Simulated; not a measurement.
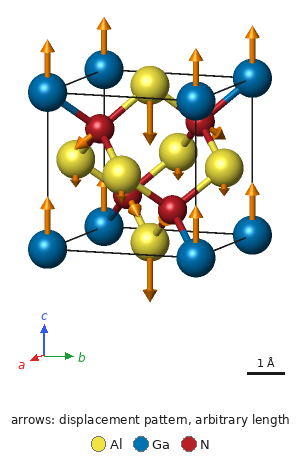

The lowest optical mode of a crystal of Al₃GaN₄, space group P-43m (No. 215), at the zone centre. The orange arrows are the displacements of the atoms (eigenvector over the root of the mass), of arbitrary overall length and sign. A ball-and-stick model of the cell of the calculation, seen slightly off an axis.

Level of theory: DFT LDA, scalar-relativistic, plane waves, PAW. (plane-wave cutoff 420 eV; k-point mesh 6 × 6 × 6; occupations fixed; no spin polarisation)

Frequencies are those without the non-analytic (LO–TO) term.

Is the structure stable against all modes at this point?

Answer. Yes: this softest mode has a real frequency, and so have all others here. That speaks for this wave vector alone: the rest of the zone isn't judged here. This is the T₂ mode (triply degenerate; one member of the set is drawn) at 30.8 meV, the lowest optical level, infrared- and Raman-active by symmetry. It mainly bends the Al–N, Ga–N bonds; the kinetic energy is shared as Ga 52 %, Al 33 %, N 15 %. Its infrared intensity is 0.53 (D/Å)²/amu for the set.

Time and hardware: a run of the LDA phonon calculation behind this needed 92 s of wall time on 2 threads of Intel Xeon at 2.7 GHz, with a peak memory of 1.4 GiB. Command: `dft run input.yaml --threads 2 --pin off --max-ram 7168MiB --backend cpu --events-out ev --progress --plain --runs-dir out`. The host was shared, so the time is rough. The program was a development build.
